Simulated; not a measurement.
## WSi2: geometry relaxation (part 2 of 2)

WSi2 (I4/mmm, 3 atoms in the cell); DFT, PBEsol, plane waves, PAW, spin-polarised; cutoff 420 eV, 18×18×18 k-mesh, Gaussian smearing of 0.1 eV, collinear spins. The structure derives from an entry of the Crystallography Open Database.

Geometry of the input (Å; fractional positions):
```
-1.6060  1.6060  3.9400
1.6060  -1.6060  3.9400
1.6060  1.6060  -3.9400
Si 0.3330  0.3330  0.0000
Si 0.6670  0.6670  0.0000
W  0.0000  0.0000  0.0000
```

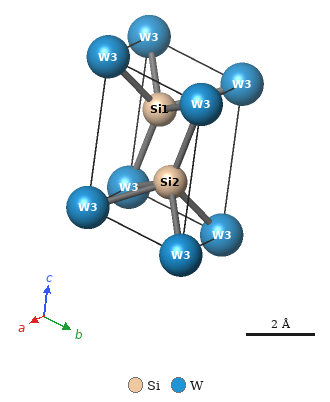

**Figure 1.** The geometry at step 1 of the log (ball-and-stick view of the reduced cell, seen slightly off an axis; atoms are numbered from 1 in the order of the input).

**What the program printed, continued**
```
SCF iter   1: F=—  HF=-11500.883059 eV  |F-HF|=—  |Δ(HF+E_count)|=         —  Δρ=2.63e-3 (↑2.63e-3 ↓2.28e-3)  dr2=8.30e-4  dr2_m=2.00e-3  M=-0.003 μB ∫|m|=0.022 μB  β_m=0.65  ethr=3.83e-6  ⟨swp⟩=1.7  Hψ=109462  notcnv=0
preconditioner: auto → none  [metal: Δε(μ)=0.045 eV  Ē_g=11.196 eV  σ=0.100 eV  W_gap=0.24  n_scr=2 (ndim 8)  ℏωp=22.0 eV  f_vac=0.000  D(μ)=0.18/eV (n_scr^D=0)]
SCF iter   2: F=—  HF=-11500.892725 eV  |F-HF|=—  |Δ(HF+E_count)|=   9.67e-3  Δρ=1.04e-3 (↑1.00e-3 ↓1.04e-3)  dr2=2.53e-4  dr2_m=3.41e-4  M=-0.001 μB ∫|m|=0.010 μB  β_m=0.58  ethr=3.77e-6  ⟨swp⟩=2.0  Hψ=26330  notcnv=0
SCF iter   3: F=—  HF=-11500.895200 eV  |F-HF|=—  |Δ(HF+E_count)|=   2.47e-3  Δρ=4.64e-4 (↑4.08e-4 ↓4.64e-4)  dr2=2.13e-5  dr2_m=6.51e-5  M=-0.000 μB ∫|m|=0.005 μB  β_m=0.73  ethr=1.15e-6  ⟨swp⟩=2.0  Hψ=28257  notcnv=0
SCF iter   4: F=—  HF=-11500.895904 eV  |F-HF|=—  |Δ(HF+E_count)|=   7.05e-4  Δρ=1.34e-4 (↑7.06e-5 ↓1.34e-4)  dr2=2.62e-5  dr2_m=1.46e-6  M=0.000 μB ∫|m|=0.001 μB  β_m=0.76  ethr=9.68e-8  ⟨swp⟩=2.2  Hψ=28465  notcnv=0
SCF iter   5: F=—  HF=-11500.895972 eV  |F-HF|=—  |Δ(HF+E_count)|=   6.74e-5  Δρ=4.27e-5 (↑2.70e-5 ↓4.27e-5)  dr2=3.23e-6  dr2_m=4.01e-8  M=0.000 μB ∫|m|=0.000 μB  β_m=0.73  ethr=9.68e-8  ⟨swp⟩=2.2  Hψ=26309  notcnv=0
SCF iter   6: F=—  HF=-11500.895982 eV  |F-HF|=—  |Δ(HF+E_count)|=   1.06e-5  Δρ=1.52e-5 (↑1.52e-5 ↓1.00e-5)  dr2=5.26e-7  dr2_m=5.75e-9  M=0.000 μB ∫|m|=0.000 μB  β_m=0.86  ethr=1.47e-8  ⟨swp⟩=2.2  Hψ=26373  notcnv=0
SCF iter   7: F=—  HF=-11500.895985 eV  |F-HF|=—  |Δ(HF+E_count)|=   2.21e-6  Δρ=4.04e-6 (↑4.04e-6 ↓2.57e-6)  dr2=3.21e-8  dr2_m=5.16e-10  M=-0.000 μB ∫|m|=0.000 μB  β_m=0.93  ethr=2.39e-9  ⟨swp⟩=2.2  Hψ=27754  notcnv=0
SCF iter   8: F=—  HF=-11500.895985 eV  |F-HF|=—  |Δ(HF+E_count)|=   8.48e-8  Δρ=2.28e-7 (↑2.28e-7 ↓2.14e-7)  dr2=4.41e-12  dr2_m=1.69e-11  M=-0.000 μB ∫|m|=0.000 μB  β_m=0.97  ethr=1.46e-10  ⟨swp⟩=2.1  Hψ=28930  notcnv=0
SCF iter   9: F=-11500.895985 eV  HF=-11500.895985 eV  |F-HF|=1.82e-11  |Δ(HF+E_count)|=  1.04e-10  Δρ=6.26e-8 (↑6.26e-8 ↓5.90e-8)  dr2=1.08e-11  dr2_m=1.55e-13  M=-0.000 μB ∫|m|=0.000 μB  ethr=1.00e-12  ⟨swp⟩=2.1  Hψ=54801  notcnv=0
the search or the solves at the SCF's close seem to have found levels that the self-consistency loop had missed (the run counts 1). By its estimate they hold under 1e-12 electrons; where the run keeps them, the occupations were computed again with them
the starting moments were not kept: the SCF closed with an absolute magnetisation of 3.7e-7 μB, where they sum to 9 μB in size (3 sites). That is at most 0.1 of that sum. Measured as dr2_m measures the in/out step, that magnetisation stands 1.5e-14 eV from none, at or under the dr2_threshold of 1.0e-9 eV: it is no larger than a step whose dr2_m would equal this threshold.
SCF 2 converged in 9 iterations: F = -11500.895985 eV  dr2 = 1.08e-11
relax step   2: F+E_penalty+E_count = -11500.89598468 eV  Δ(F+E_penalty+E_count) = -9.685e-3 eV  max|allowed force component| = 3.059e-2 eV/Å  Δτ_max = 0.0126 Å  P = +1.609 GPa  Ω = 39.821 Å³  energy of the carried Pulay correction = +2.401e-4 eV  (9 SCF iters, accepted)
Crystal: 3 atoms, lattice volume = 40.082 Å³
iter 1 solved again at ethr=2.96e-7 eV; its pass at ethr=3.10e-3 eV (dr2=6.50e-5 eV) is discarded
SCF iter   1: F=—  HF=-11500.896217 eV  |F-HF|=—  |Δ(HF+E_count)|=         —  Δρ=7.06e-4 (↑7.06e-4 ↓6.27e-4)  dr2=7.42e-5  dr2_m=1.48e-4  M=0.001 μB ∫|m|=0.007 μB  β_m=0.65  ethr=2.96e-7  ⟨swp⟩=2.0  Hψ=104021  notcnv=0
preconditioner: auto → none  [metal: Δε(μ)=0.066 eV  Ē_g=11.132 eV  σ=0.100 eV  W_gap=0.35  n_scr=2 (ndim 8)  ℏωp=21.9 eV  f_vac=0.000  D(μ)=0.18/eV (n_scr^D=0)]
SCF iter   2: F=—  HF=-11500.897090 eV  |F-HF|=—  |Δ(HF+E_count)|=   8.73e-4  Δρ=2.80e-4 (↑2.64e-4 ↓2.80e-4)  dr2=2.53e-5  dr2_m=2.38e-5  M=0.000 μB ∫|m|=0.003 μB  β_m=0.55  ethr=2.96e-7  ⟨swp⟩=2.0  Hψ=27492  notcnv=0
SCF iter   3: F=—  HF=-11500.897284 eV  |F-HF|=—  |Δ(HF+E_count)|=   1.94e-4  Δρ=1.47e-4 (↑1.30e-4 ↓1.47e-4)  dr2=2.90e-6  dr2_m=6.59e-6  M=0.000 μB ∫|m|=0.002 μB  β_m=0.73  ethr=1.15e-7  ⟨swp⟩=2.4  Hψ=27843  notcnv=0
SCF iter   4: F=—  HF=-11500.897366 eV  |F-HF|=—  |Δ(HF+E_count)|=   8.15e-5  Δρ=5.32e-5 (↑3.31e-5 ↓5.32e-5)  dr2=3.47e-6  dr2_m=4.12e-7  M=0.000 μB ∫|m|=0.000 μB  β_m=0.74  ethr=1.32e-8  ⟨swp⟩=2.2  Hψ=27617  notcnv=0
SCF iter   5: F=—  HF=-11500.897377 eV  |F-HF|=—  |Δ(HF+E_count)|=   1.11e-5  Δρ=1.73e-5 (↑8.62e-6 ↓1.73e-5)  dr2=4.93e-7  dr2_m=1.07e-8  M=0.000 μB ∫|m|=0.000 μB  β_m=0.72  ethr=1.32e-8  ⟨swp⟩=2.1  Hψ=25744  notcnv=0
SCF iter   6: F=—  HF=-11500.897378 eV  |F-HF|=—  |Δ(HF+E_count)|=   1.54e-6  Δρ=4.27e-6 (↑4.27e-6 ↓2.84e-6)  dr2=4.22e-8  dr2_m=3.76e-10  M=-0.000 μB ∫|m|=0.000 μB  β_m=0.86  ethr=2.24e-9  ⟨swp⟩=2.4  Hψ=28076  notcnv=0
SCF iter   7: F=—  HF=-11500.897379 eV  |F-HF|=—  |Δ(HF+E_count)|=   1.85e-7  Δρ=1.26e-6 (↑1.26e-6 ↓8.32e-7)  dr2=3.57e-9  dr2_m=2.62e-11  M=0.000 μB ∫|m|=0.000 μB  β_m=0.93  ethr=1.92e-10  ⟨swp⟩=2.2  Hψ=27751  notcnv=0
SCF iter   8: F=—  HF=-11500.897379 eV  |F-HF|=—  |Δ(HF+E_count)|=   8.90e-9  Δρ=2.00e-7 (↑1.06e-7 ↓2.00e-7)  dr2=7.63e-11  dr2_m=1.60e-12  M=0.000 μB ∫|m|=0.000 μB  β_m=0.96  ethr=1.62e-11  ⟨swp⟩=2.1  Hψ=29487  notcnv=0
SCF iter   9: F=-11500.897379 eV  HF=-11500.897379 eV  |F-HF|=3.46e-11  |Δ(HF+E_count)|=  1.62e-10  Δρ=1.04e-7 (↑1.04e-7 ↓9.40e-8)  dr2=3.54e-11  dr2_m=1.87e-14  M=0.000 μB ∫|m|=0.000 μB  ethr=1.00e-12  ⟨swp⟩=2.0  Hψ=55830  notcnv=0
the starting moments were not kept: the SCF closed with an absolute magnetisation of 1.9e-7 μB, where they sum to 9 μB in size (3 sites). That is at most 0.1 of that sum. Measured as dr2_m measures the in/out step, that magnetisation stands 3.2e-15 eV from none, at or under the dr2_threshold of 1.0e-9 eV: it is no larger than a step whose dr2_m would equal this threshold.
SCF 3 converged in 9 iterations: F = -11500.897379 eV  dr2 = 3.54e-11
relax step   3: F+E_penalty+E_count = -11500.89737852 eV  Δ(F+E_penalty+E_count) = -1.394e-3 eV  max|allowed force component| = 1.503e-2 eV/Å  Δτ_max = 0.0013 Å  P = -0.020 GPa  Ω = 40.082 Å³  energy of the carried Pulay correction = +1.638e-4 eV  (9 SCF iters, accepted)
Crystal: 3 atoms, lattice volume = 40.079 Å³
iter 1 solved again at ethr=5.97e-9 eV; its pass at ethr=3.10e-3 eV (dr2=1.31e-6 eV) is discarded
SCF iter   1: F=—  HF=-11500.897389 eV  |F-HF|=—  |Δ(HF+E_count)|=         —  Δρ=6.59e-5 (↑6.59e-5 ↓3.98e-5)  dr2=1.59e-6  dr2_m=8.89e-7  M=-0.000 μB ∫|m|=0.001 μB  β_m=0.65  ethr=5.97e-9  ⟨swp⟩=2.0  Hψ=103836  notcnv=0
preconditioner: auto → none  [metal: Δε(μ)=0.078 eV  Ē_g=11.134 eV  σ=0.100 eV  W_gap=0.41  n_scr=2 (ndim 8)  ℏωp=21.9 eV  f_vac=0.000  D(μ)=0.18/eV (n_scr^D=0)]
SCF iter   2: F=—  HF=-11500.897391 eV  |F-HF|=—  |Δ(HF+E_count)|=   1.28e-6  Δρ=2.69e-5 (↑1.86e-5 ↓2.69e-5)  dr2=2.19e-7  dr2_m=1.74e-7  M=-0.000 μB ∫|m|=0.000 μB  β_m=0.46  ethr=5.97e-9  ⟨swp⟩=2.1  Hψ=25553  notcnv=0
SCF iter   3: F=—  HF=-11500.897391 eV  |F-HF|=—  |Δ(HF+E_count)|=   1.53e-7  Δρ=1.55e-5 (↑1.55e-5 ↓1.48e-5)  dr2=1.22e-8  dr2_m=8.01e-8  M=-0.000 μB ∫|m|=0.000 μB  β_m=0.63  ethr=9.97e-10  ⟨swp⟩=2.0  Hψ=24210  notcnv=0
SCF iter   4: F=—  HF=-11500.897391 eV  |F-HF|=—  |Δ(HF+E_count)|=   2.23e-7  Δρ=5.60e-6 (↑5.60e-6 ↓5.32e-6)  dr2=1.84e-9  dr2_m=1.02e-8  M=-0.000 μB ∫|m|=0.000 μB  β_m=0.63  ethr=5.56e-11  ⟨swp⟩=2.0  Hψ=29148  notcnv=0
SCF iter   5: F=—  HF=-11500.897391 eV  |F-HF|=—  |Δ(HF+E_count)|=   2.91e-8  Δρ=1.17e-6 (↑1.13e-6 ↓1.17e-6)  dr2=3.34e-10  dr2_m=4.35e-10  M=-0.000 μB ∫|m|=0.000 μB  β_m=0.70  ethr=8.36e-12  ⟨swp⟩=2.8  Hψ=30796  notcnv=0
SCF iter   6: F=—  HF=-11500.897391 eV  |F-HF|=—  |Δ(HF+E_count)|=   3.27e-9  Δρ=1.80e-7 (↑1.70e-7 ↓1.80e-7)  dr2=4.69e-11  dr2_m=5.47e-12  M=0.000 μB ∫|m|=0.000 μB  β_m=0.82  ethr=1.52e-12  ⟨swp⟩=2.4  Hψ=29576  notcnv=0
SCF iter   7: F=-11500.897391 eV  HF=-11500.897391 eV  |F-HF|=1.24e-10  |Δ(HF+E_count)|=  3.42e-10  Δρ=1.97e-7 (↑1.97e-7 ↓1.97e-7)  dr2=1.39e-10  dr2_m=2.26e-14  M=-0.000 μB ∫|m|=0.000 μB  ethr=1.00e-12  ⟨swp⟩=2.1  Hψ=51107  notcnv=0
the starting moments were not kept: the SCF closed with an absolute magnetisation of 1.0e-7 μB, where they sum to 9 μB in size (3 sites). That is at most 0.1 of that sum. Measured as dr2_m measures the in/out step, that magnetisation stands 9.6e-16 eV from none, at or under the dr2_threshold of 1.0e-9 eV: it is no larger than a step whose dr2_m would equal this threshold.
SCF 4 converged in 7 iterations: F = -11500.897391 eV  dr2 = 1.39e-10
relax step   4: F+E_penalty+E_count = -11500.89739102 eV  Δ(F+E_penalty+E_count) = -1.250e-5 eV  max|allowed force component| = 3.703e-3 eV/Å  Δτ_max = 0.0005 Å  P = +0.006 GPa  Ω = 40.079 Å³  energy of the carried Pulay correction = +1.648e-4 eV  (7 SCF iters, accepted)
Initial wavefunctions: pseudopotential atomic-orbital guess (no wavefunctions were taken with the density)
iter 1 solved again at ethr=6.14e-9 eV; its pass at ethr=3.10e-3 eV (dr2=1.35e-6 eV) is discarded
SCF iter   1: F=—  HF=-11500.897235 eV  |F-HF|=—  |Δ(HF+E_count)|=         —  Δρ=1.15e-5 (↑1.15e-5 ↓1.15e-5)  dr2=3.38e-8  dr2_m=2.22e-14  M=-0.000 μB ∫|m|=0.000 μB  β_m=0.65  ethr=6.14e-9  ⟨swp⟩=3.8  Hψ=161593  notcnv=0
SCF iter   2: F=—  HF=-11500.897235 eV  |F-HF|=—  |Δ(HF+E_count)|=   1.71e-9  Δρ=4.04e-6 (↑4.04e-6 ↓4.04e-6)  dr2=6.18e-9  dr2_m=4.68e-15  M=0.000 μB ∫|m|=0.000 μB  β_m=0.51  ethr=1.54e-10  ⟨swp⟩=2.0  Hψ=29464  notcnv=0
SCF iter   3: F=—  HF=-11500.897235 eV  |F-HF|=—  |Δ(HF+E_count)|=   3.47e-9  Δρ=1.99e-6 (↑1.99e-6 ↓1.99e-6)  dr2=8.23e-10  dr2_m=1.60e-15  M=0.000 μB ∫|m|=0.000 μB  β_m=0.62  ethr=2.81e-11  ⟨swp⟩=2.1  Hψ=23282  notcnv=0
SCF iter   4: F=-11500.897235 eV  HF=-11500.897235 eV  |F-HF|=3.98e-10  |Δ(HF+E_count)|=   1.32e-9  Δρ=3.71e-7 (↑3.71e-7 ↓3.71e-7)  dr2=4.54e-10  dr2_m=8.19e-17  M=0.000 μB ∫|m|=0.000 μB  ethr=3.74e-12  ⟨swp⟩=2.5  Hψ=58344  notcnv=0
the starting moments were not kept: the SCF closed with an absolute magnetisation of 7.6e-9 μB, where they sum to 9 μB in size (3 sites). That is at most 0.1 of that sum. Measured as dr2_m measures the in/out step, that magnetisation stands 5.0e-18 eV from none, at or under the dr2_threshold of 1.0e-9 eV: it is no larger than a step whose dr2_m would equal this threshold.
SCF 5 converged in 4 iterations: F = -11500.897235 eV  dr2 = 4.54e-10
relax step   5: F+E_penalty+E_count = -11500.89723542 eV  Δ(F+E_penalty+E_count) = +1.556e-4 eV  max|allowed force component| = 3.682e-3 eV/Å  Δτ_max = 0.0000 Å  P = +0.002 GPa  Ω = 40.079 Å³  stress off target by 3.30e-3 GPa  SCF on the basis re-selected at this cell (its energy is not comparable with the rows above)  (4 SCF iters)
basis re-selected at this cell: Δ(F+E_penalty+E_count) = +1.556e-4 eV, ΔP = -0.004 GPa vs the last step (what re-selecting the basis moved, of the pressure what is left beyond the Pulay correction that the steps carried, after the strain that the cell walked since its last selection, with what the two solves' SCF thresholds leave and, on support functions, any second-order correction that the steps lacked; it is no measure of the basis error at this ecutwfc). This SCF's stress stands 3.30e-3 GPa from its target on what of the cell is left free (relax.cell.stress_tol is 5.00e-2 GPa) and its largest allowed force component is 3.68e-3 eV/Å (relax.f_tol is 5.00e-3 eV/Å): within both
SCF converged after 4 iterations
Magnetization: 0.0000 μB (11.0000 up, 11.0000 down)
Absolute magnetization: 0.0000 μB (∫|ρ↑−ρ↓|, with the PAW one-centre terms)
Spin contamination: 0.0000 ħ² per cell (⟨S²⟩ above its minimum at these occupations)
Per-site moments (μB) at R_I (Å): [(-6.89192078001182e-10, 1.0671476217993654), (-6.891919963848941e-10, 1.0671476217993654), (8.962507369289624e-10, 1.0757618655846612)]
Free energy (F): -11500.897235 eV
Harris-Foulkes:  -11500.897235 eV  (|F-HF|=3.98e-10)
Internal energy: -11500.896350 eV  (E = F + TS)
E sigma→0 (E₀):  -11500.896793 eV
Entropy (-TS):   -0.000886 eV (-0.295 meV/atom)
Fermi energy:    16.808073 eV
--- Per-component energies (eV) ---
  E_band       = -78.924013
  E_kinetic    = 542.441603
  E_local      = -944.157423  (includes V_loc(G=0)·N_el)
  E_nonlocal   = 53.593179
  E_hartree    = 370.670017
  E_xc         = -379.879963
  E_vxc        = -339.292124  (∫ρ·V_xc dr)
  E_paw        = -9434.335120  (= ΣΔE_a)
  E_vpaw       = -132.849923  (= ΣTr[D̂ρ^β])
  E_aug_tail   = -0.000065  (compensation charges beyond the density's cutoff)
  E_ewald      = -1709.513492
  E_core_change = 0.284913  (= ΣΔE_core)
  E_smearing   = -0.000886  (= −TS)
  E_closure    = 0.000000  (closes the sum)
  Σ components = -11500.897235   (vs F -11500.897235, Δ=0.00e0)
--- Forces (eV/Å), atoms counted from 1 ---
  atom   1  Si    -0.00000000    -0.00000000     0.00368151
  atom   2  Si    -0.00000000     0.00000000    -0.00368151
  atom   3  W      0.00000000     0.00000000     0.00000000
  max |Σ_I F_I| component: 4.16e-17 eV/Å
--- Stress (GPa, compression-positive) ---
        0.003297       0.000000      -0.000000
        0.000000       0.003297       0.000000
       -0.000000       0.000000      -0.001225
  P = ⅓ Tr σ = 0.0018 GPa (0.018 kbar)
--- Band table (eV; the first three rows and the last of 960) ---
  k-point 0 ↑: bands = ["-56.9223", "-21.2325", "-21.1980", "-21.1980", "2.6659", "9.8920", "13.0789", "13.4091", "13.9450", "13.9450", "17.4351", "19.6298", "19.6828", "19.9432", "19.9432", "21.4536", "22.5538", "22.5538", "25.5431", "30.5698"]
  k-point 1 ↑: bands = ["-56.9218", "-21.2312", "-21.2048", "-21.2040", "2.7673", "9.9851", "12.7116", "13.4335", "13.6776", "14.3296", "16.9182", "19.4749", "20.0005", "20.0184", "20.0428", "21.4524", "22.6381", "22.8593", "26.0758", "28.8406"]
  k-point 2 ↑: bands = ["-56.9205", "-21.2274", "-21.2241", "-21.2210", "3.0670", "10.2489", "12.1803", "13.0421", "13.5105", "14.8475", "15.7997", "19.2641", "20.2161", "20.2562", "20.6451", "21.3334", "23.0351", "23.5240", "26.6177", "27.4593"]
  k-point 479 ↓: bands = ["-56.9222", "-21.2507", "-21.1993", "-21.1993", "4.9524", "5.7347", "12.8861", "14.1880", "15.9923", "15.9923", "16.2932", "16.2932", "17.6142", "21.3289", "21.7836", "22.9169", "24.7678", "25.4963", "25.4963", "26.1078"]
--- Relaxed structure (4 steps of the walk, 4 accepted, 1 SCFs on fresh bases) ---
  F+E_penalty+E_count = -11500.89723542 eV   max|allowed force component| = 3.682e-3 eV/Å   (the final SCF, on the basis selected at the relaxed cell)
  cell:  # Å, volume = 40.0791 Å³
    - [-1.601250732237597, 1.601250732237597, 3.9078671491200563]
    - [1.601250732237597, -1.601250732237597, 3.9078671491200563]
    - [1.601250732237597, 1.601250732237597, -3.9078671491200563]
  atoms:
    - { symbol: Si, position: [0.33449894539800595, 0.33449894539800595, 5.651451739491304e-35] }
    - { symbol: Si, position: [0.6655010546019943, 0.6655010546019943, 7.968112357428444e-35] }
    - { symbol: W, position: [-6.879455409171984e-20, -6.879455409171991e-20, -6.620634019077127e-35] }
```

**Trajectory as extended XYZ (Å, eV, eV/Å), 5 frames, from step=1 to step=5**
```
3
Lattice="-1.6060 1.6060 3.9400 1.6060 -1.6060 3.9400 1.6060 1.6060 -3.9400" Properties=species:S:1:pos:R:3:forces:R:3 step=1 energy=-11500.88630 pressure_GPa=-3.54
Si    0.0000    0.0000    2.6240    0.0000   0.0000   0.2746
Si    0.0000    0.0000    5.2560    0.0000   0.0000  -0.2746
W     0.0000    0.0000    0.0000    0.0000   0.0000   0.0000
3
Lattice="-1.5988 1.5988 3.8944 1.5988 -1.5988 3.8944 1.5988 1.5988 -3.8944" Properties=species:S:1:pos:R:3:forces:R:3 step=2 energy=-11500.89598 pressure_GPa=1.61
Si    0.0000    0.0000    2.6061    0.0000   0.0000  -0.0306
Si    0.0000    0.0000    5.1828    0.0000   0.0000   0.0306
W     0.0000    0.0000    0.0000    0.0000   0.0000   0.0000
3
Lattice="-1.6014 1.6014 3.9074 1.6014 -1.6014 3.9074 1.6014 1.6014 -3.9074" Properties=species:S:1:pos:R:3:forces:R:3 step=3 energy=-11500.89738 pressure_GPa=-0.02
Si    0.0000    0.0000    2.6135    0.0000   0.0000   0.0150
Si    0.0000    0.0000    5.2013    0.0000   0.0000  -0.0150
W     0.0000    0.0000    0.0000    0.0000   0.0000   0.0000
3
Lattice="-1.6013 1.6013 3.9079 1.6013 -1.6013 3.9079 1.6013 1.6013 -3.9079" Properties=species:S:1:pos:R:3:forces:R:3 step=4 energy=-11500.89739 pressure_GPa=0.01
Si    0.0000    0.0000    2.6144    0.0000   0.0000   0.0037
Si    0.0000    0.0000    5.2014    0.0000   0.0000  -0.0037
W     0.0000    0.0000    0.0000    0.0000   0.0000   0.0000
3
Lattice="-1.6013 1.6013 3.9079 1.6013 -1.6013 3.9079 1.6013 1.6013 -3.9079" Properties=species:S:1:pos:R:3:forces:R:3 step=5 energy=-11500.89724 pressure_GPa=0.00
Si    0.0000    0.0000    2.6144    0.0000   0.0000   0.0037
Si    0.0000    0.0000    5.2014    0.0000   0.0000  -0.0037
W     0.0000    0.0000    0.0000    0.0000   0.0000   0.0000
```

**Key numbers**

| quantity | value |
| --- | --- |
| outcome | converged |
| space group (tolerance 0.01 Å) | I4/mmm (139) |
| electrons treated | 22 |
| free energy | −11500.8972 eV |
| Fermi energy | 16.808 eV |
| gap on the k-point mesh | none (metallic) |
| net moment of the cell | 0.00 μB |
| integrated absolute moment | 0.00 μB |
| pressure | 0.00 GPa |
| final volume | 40.08 Å³ |
| largest force (length of the vector) at the end | 0.004 eV/Å |
| final cell | a = 4.517 Å, b = 4.517 Å, c = 4.517 Å, α = 138.47°, β = 138.47°, γ = 60.18° |
| hardware | 1 thread of Intel Xeon (Granite Rapids), 32 GiB of memory available, shared host |
| wall time | 1.9 min |
| peak memory | 0.9 GiB |

Settings noted for this run: scf.convergence.dr2_threshold set to 1e-09; magnetization set to {"spin_polarized": true}. Warnings of the run: starting moments were lost or changed; the SCF threshold is looser than advised for the printed stress. Spin–orbit coupling is left out, which matters for W.
